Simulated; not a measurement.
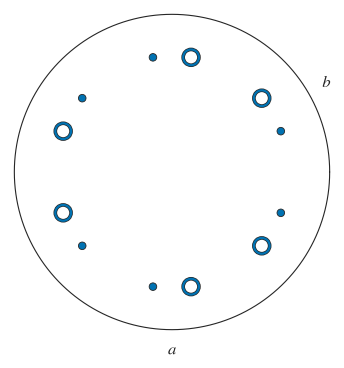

Stereographic projection: filled dots lie in the upper hemisphere, open rings in the lower. The c axis points at the viewer. The poles are all faces of one general form. Computed from the symmetry operations of a computed or model structure of composition CrSe2.

> Name the crystal class.

-3m (D3d), order 12, trigonal system: one threefold axis, three twofold axes, three mirror planes, an inversion centre.

> Which physical properties does it allow?

It is centrosymmetric, so neither piezoelectric nor pyroelectric; it is not chiral.

Run time: a run of the PBE cell relaxation behind this (3 atoms in its input) needed 3.6 min on one thread (processor not recorded). The program was a development build.
